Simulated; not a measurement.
**Band-structure calculation of Mo$_{3}$Se$_{4}$ (part 1 of 2)**

- system: Mo$_{3}$Se$_{4}$ (14 atoms in the cell)
- method: DFT with r2SCAN, PAW plane waves, no spin polarisation

The structure derives from an entry of the Crystallography Open Database. Figures and captions count atoms from 1; the log counts them from 0 in places.

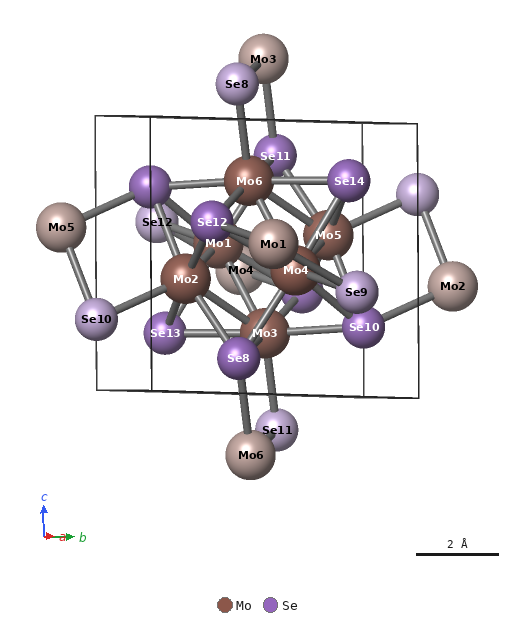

*The structure as given in the input (ball-and-stick view of the cell of the calculation, seen at an oblique angle; neighbours outside the cell are drawn fainter; atoms are numbered from 1 in the order of the input).*

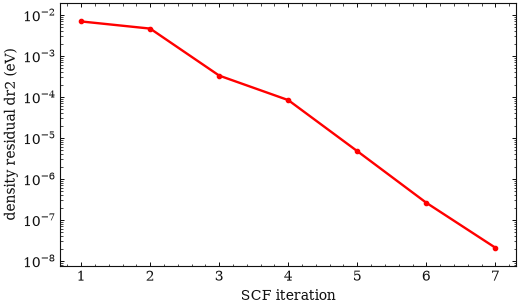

*Convergence of the self-consistent field: density residual dr2 against the SCF iteration.*

The residual falls at every step.

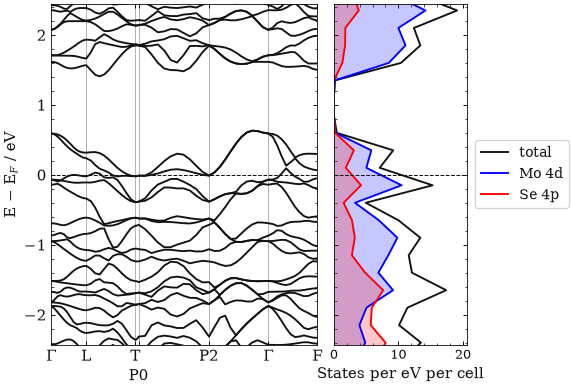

*Band structure along Γ–L–T–P0–P2–Γ–F and density of states (projected on Löwdin-orthogonalised atomic shells), with energies from the Fermi level.*

Bands cross the Fermi level: a metal at this level of theory.

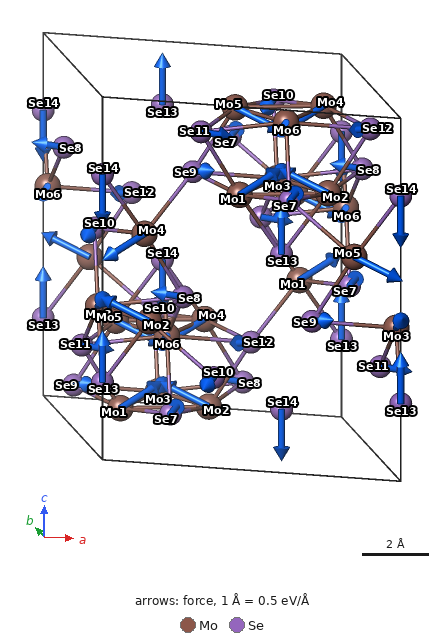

*Forces on the atoms as blue arrows (ball-and-stick view of the cell 3 times as large as that of the calculation, set on its symmetry axes, seen slightly off an axis; atoms are numbered from 1 in the order of the input).*

The largest act on all 6 Mo atoms (0.87 eV/Å); Se13, Se14 (0.82 eV/Å); Se7, Se8, Se9, Se10, Se11, Se12 (0.52 eV/Å). The geometry is not a stationary point of this energy.

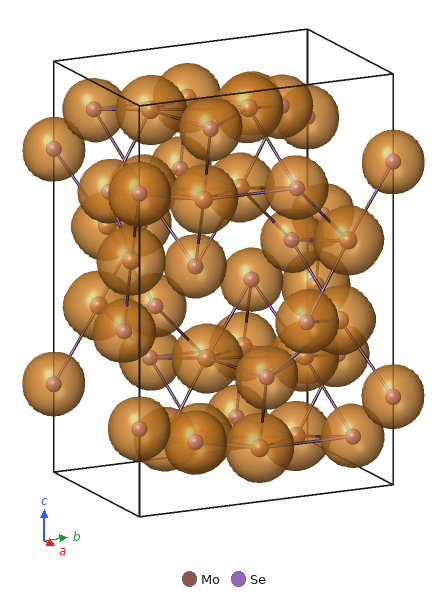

*Isosurface of the valence electron density at 0.8 e/Å³ (orange), seen at an oblique angle. Sticks mark near contacts. The outline is the cell set on symmetry axes.*

At this value the density breaks into separate islands; it holds about 70 % of the electrons treated as valence (semicore included). It is pinched off along the Mo–Se (2.59 Å), Mo–Mo (2.73 Å) and Mo–Se (2.63 Å) contacts. On the grid the lowest density along these lines, outside the cores, is 0.42 e/Å³ (Mo–Se, 2.59 Å), 0.44 e/Å³ (Mo–Mo, 2.73 Å) and 0.4 e/Å³ (Mo–Se, 2.63 Å). The fields are those of the smooth PAW valence density.

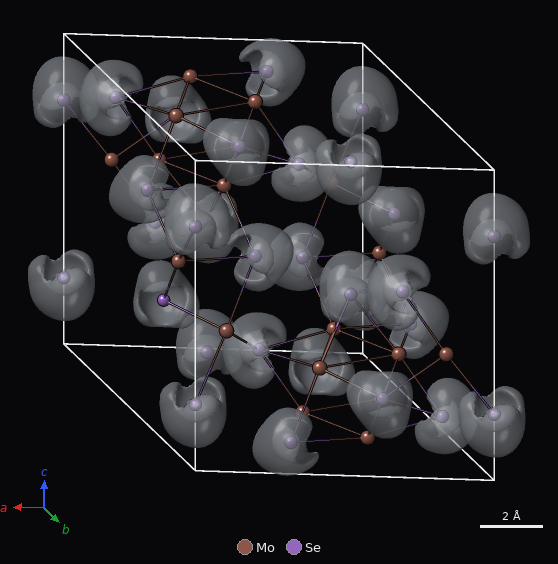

*Isosurface of the electron localisation function at 0.75 (grey), seen at an oblique angle. Only the valence region is drawn (cores and ρ < 0.01 e/Å³ removed). Sticks mark near contacts. The outline is the cell set on symmetry axes.*

Values along the shortest contacts: Mo–Se (2.59 Å): the ELF is about 0.35 at the midpoint. Mo–Mo (2.73 Å): the ELF is about 0.45 at the midpoint.

These pictures come from the run below.

### The input
```yaml
crystal:
  lattice:
    - [4.847781, 2.798864, 3.795612]
    - [-4.847781, 2.798864, 3.795612]
    - [0.0, -5.597737, 3.795612]
  atoms:
    - { symbol: Mo, position: [0.223, 0.4129, 0.5461] }
    - { symbol: Mo, position: [0.5461, 0.223, 0.4129] }
    - { symbol: Mo, position: [0.4129, 0.5461, 0.223] }
    - { symbol: Mo, position: [0.777, 0.5871, 0.4539] }
    - { symbol: Mo, position: [0.4539, 0.777, 0.5871] }
    - { symbol: Mo, position: [0.5871, 0.4539, 0.777] }
    - { symbol: Se, position: [0.3792, 0.1274, 0.7447] }
    - { symbol: Se, position: [0.7447, 0.3792, 0.1274] }
    - { symbol: Se, position: [0.1274, 0.7447, 0.3792] }
    - { symbol: Se, position: [0.6208, 0.8726, 0.2553] }
    - { symbol: Se, position: [0.2553, 0.6208, 0.8726] }
    - { symbol: Se, position: [0.8726, 0.2553, 0.6208] }
    - { symbol: Se, position: [0.2137, 0.2137, 0.2137] }
    - { symbol: Se, position: [0.7863, 0.7863, 0.7863] }
  symmetry: { tolerance: 0.0003 }
kpoints:
  mp_grid: { grid: [4, 4, 4], shift: [0, 0, 0] }
  band_path:
    path:
      - [0.0, 0.0, 0.0]
      - [0.5, 0.0, 0.0]
      - [0.5, -0.5, 0.5]
      - [0.47317885, -0.52682115, 0.47317885]
      - [0.47317885, 0.47317885, 0.47317885]
      - [0.0, 0.0, 0.0]
      - [0.5, -0.5, 0.0]
    npoints: 11
magnetization:
  spin_polarized: false
scf:
  occupations: { method: gaussian, width: 0.0104 }
  lower_state_search: "off"
  max_iter: 200
hamiltonian:
  pseudopotentials: { kind: paw }
  xc: r2scan
basis:
  ecutwfc: 500
  fft_grid_basis: typed
output:
  forces: true
  stress: true
  eigenvalues: true
  bader: true
  populations: true
  elf: true
  write_potential: true
  volumetric_format: npy
  dos:
    e_range: [-12, 8]
    de: 0.05
    projected: { site_lists: { Mo: [Mo], Se: [Se] } }
  write_density: true
checkpoint:
  read: saved_state
```

Run as:
```bash
dft run input.yaml --threads 1 --pin off --max-ram 2560MiB --backend cpu --events-out ev --progress --plain --runs-dir out
```

### The program's output
```
Warning: crystal.lattice misses the space group found at crystal.symmetry.tolerance 3.0e-4 in a digit that the deck types, which is why this is a warning: making the lattice exact moves one of its numbers by a whole unit of that number's last typed decimal, or more. The operation that it misses by the most changes a squared length by the fraction 1.43e-6. The run uses the lattice that is a stretch of the typed one, with no rotation, onto the one that keeps every operation to a double's rounding (on a very oblique basis the stretch itself rounds by more); the deck's lattice vector that moved farthest moved by 2.36e-6 Å. To run the lattice as typed, set crystal.symmetry.tolerance under 1.42e-6, the least fraction by which an operation that the lattice misses changes a squared length (the same key also sets how far an atom may lie from its image, so lowering it can lose operations that the atoms keep only within it), or set crystal.symmetry.detect: false (a key that needs symmetry detection or time reversal refuses this as the deck is read). crystal.lattice made exact, in Å and degrees: [[4.847780423813975, 2.798865832660889, 3.795613106094254], [-4.847780423813975, 2.798865832660889, 3.795613106094254], [0.0, -5.597736165322045, 3.79560978781416]]. Pasted over the deck's crystal.lattice, beside positions in fractional coordinates, it runs the same cell (given as lengths and angles, that cell in the form's own orientation, a rigid turn of the misfit's size from the one run here, for which a checkpoint.post_process_only pass over this run's state can be refused: where this run relaxes nothing, give such a pass this deck's own crystal.lattice, as typed; behind a relaxation, as crystal.lattice, the state's own cell, identity.cell in its checkpoint.json), and a matrix so pasted ends this notice, except on a very skew basis of the lattice, where the rounding of the pasted numbers themselves can read as a misfit: the cell is then moved again, and that move is told again. The lattice as run is in this notice's lattice.as_run_ang field (Run.prep()["deck_notices"] in Python, the deck_notice line of an events file, deck_notices of dft run --dry-run=json, or deck_notices in record.json in the deck's checkpoint.write directory).
Engine: dft, x86_64-unknown-linux-gnu
Pseudopotentials: kind: paw
Pseudopotential: Mo, paw, valence charge 14, recommended cutoff 500 eV (meta_gga), Mo.paw
Pseudopotential: Se, paw, valence charge 16, recommended cutoff 500 eV (meta_gga), Se.paw
Functional definition: r2SCAN
  parameter k0 = 0.174
  parameter k1 = 0.065
  parameter a1 = 4.9479
  exchange = r2scan_x(k0 = k0, k1 = k1, a1 = a1)
  correlation = r2scan_c
Crystal: 14 atoms, lattice volume = 309.000 Å³
Basis set: ecut = 500 eV, 7903 PW (Γ), exchange–correlation on 200×200×200 points (64 copies of the dense FFT grid, shifted against one another)
Bands: 128, of which v1, the nominal top of the filled ones, is band 106 counted from 1 (105 counted from 0)
Symmetry: 6 space group operations
Space group: R-3 (ITA 148), of the structure as read, at distance tolerance 2.0e-3 Å
k-points: 14 of 64
Non-local potential: Mo, projectors of the file, l = 0: 3, l = 1: 2, l = 2: 2, l = 3: 1
Non-local potential: Se, projectors of the file, l = 0: 2, l = 1: 2, l = 2: 3, l = 3: 1
PAW form: soft (Blöchl's): semilocal exchange-correlation on the pseudo side does not see the compensation charge
PAW frozen core: Mo, regenerated for the run's functional (the file was generated under x = pbe(κ = 0.804, μ = 0.2195149727645171), c = pbe(β = 0.06672455060314922))
PAW frozen core: Se, regenerated for the run's functional (the file was generated under x = pbe(κ = 0.804, μ = 0.2195149727645171), c = pbe(β = 0.06672455060314922))
PAW one-centre angular grid: Mo, 590 points (default); XC on 160 Gauss nodes
PAW one-centre angular grid: Se, 590 points (default); XC on 160 Gauss nodes
Initial density: read from a saved state, or passed on in memory by an earlier SCF of this step, an earlier step, the calling program or the single point that the run made first
Initial wavefunctions: pseudopotential atomic-orbital guess
Functional: x = r2scan, c = r2scan; τ floored in thin density (d = 2e-4 eV/Å³)
iter 1 solved again at ethr=3.34e-6 eV; its pass at ethr=3.10e-3 eV (dr2=7.08e-3 eV) is discarded
SCF iter   1: F=-73638.734370 eV  HF=-73638.722136 eV  |F-HF|=1.22e-2  |Δ(HF+E_count)|=         —  Δρ=1.74e-3  dr2=6.92e-3  dr2_τ=2.78e-3  ethr=3.34e-6  ⟨swp⟩=4.6  Hψ=10165  notcnv=0
preconditioner: auto → LDOS  [insulator: Δε(μ)=0.015 eV  Ē_g=7.781 eV  σ=0.010 eV  W_gap=0.58  n_scr=80 (ndim 8)  ℏωp=19.4 eV  f_vac=0.101  D(μ)=12.95/eV (n_scr^D=92)  ε∞_Penn≈7.2  β→1.0]
SCF iter   2: F=-73638.734495 eV  HF=-73638.738289 eV  |F-HF|=3.79e-3  |Δ(HF+E_count)|=   1.62e-2  Δρ=7.99e-4  dr2=4.63e-3  dr2_τ=1.89e-4  ethr=3.26e-6  ⟨swp⟩=4.0  Hψ=4560  notcnv=0
SCF iter   3: F=-73638.737166 eV  HF=-73638.737318 eV  |F-HF|=1.52e-4  |Δ(HF+E_count)|=   9.71e-4  Δρ=3.14e-4  dr2=3.30e-4  dr2_τ=2.26e-5  ethr=2.18e-6  ⟨swp⟩=2.0  Hψ=2864  notcnv=0
SCF iter   4: F=-73638.737293 eV  HF=-73638.737356 eV  |F-HF|=6.29e-5  |Δ(HF+E_count)|=   3.81e-5  Δρ=1.22e-4  dr2=8.34e-5  dr2_τ=4.73e-6  ethr=1.56e-7  ⟨swp⟩=2.0  Hψ=2690  notcnv=0
SCF iter   5: F=-73638.736447 eV  HF=-73638.736448 eV  |F-HF|=7.43e-7  |Δ(HF+E_count)|=   9.08e-4  Δρ=3.82e-5  dr2=4.74e-6  dr2_τ=5.26e-7  ethr=3.94e-8  ⟨swp⟩=2.0  Hψ=2270  notcnv=0
SCF iter   6: F=-73638.736450 eV  HF=-73638.736450 eV  |F-HF|=1.01e-7  |Δ(HF+E_count)|=   2.35e-6  Δρ=7.57e-6  dr2=2.61e-7  dr2_τ=2.52e-8  ethr=2.23e-9  ⟨swp⟩=2.0  Hψ=2269  notcnv=0
SCF iter   7: F=-73638.736450 eV  HF=-73638.736450 eV  |F-HF|=3.49e-10  |Δ(HF+E_count)|=   4.34e-8  Δρ=2.44e-6  dr2=2.09e-8  dr2_τ=2.58e-9  ethr=4.72e-11  ⟨swp⟩=9.1  Hψ=11276  notcnv=0
SCF 1 converged in 7 iterations: F = -73638.736450 eV  dr2 = 2.09e-8
  greatest PAW one-centre occupation: 1.000 electrons in one spin orbital (limit 2), on the Se atom at site 11 (counted from 0), in its partial waves of l = 2
NSCF: frozen V_eff on 67 k-points
SCF converged after 7 iterations
Free energy (F): -73638.736450 eV
Harris-Foulkes:  -73638.736450 eV  (|F-HF|=3.49e-10)
Internal energy: -73638.735774 eV  (E = F + TS)
E sigma→0 (E₀):  -73638.736112 eV
Entropy (-TS):   -0.000676 eV (-0.048 meV/atom)
Fermi energy:    10.911288 eV
```

Cost: the run behind this (14 atoms in its input) needed 4.7 min on one thread of Intel Xeon Platinum 8488C (Sapphire Rapids), with a peak memory of 2.2 GiB. The host was shared, and the program was a development build.
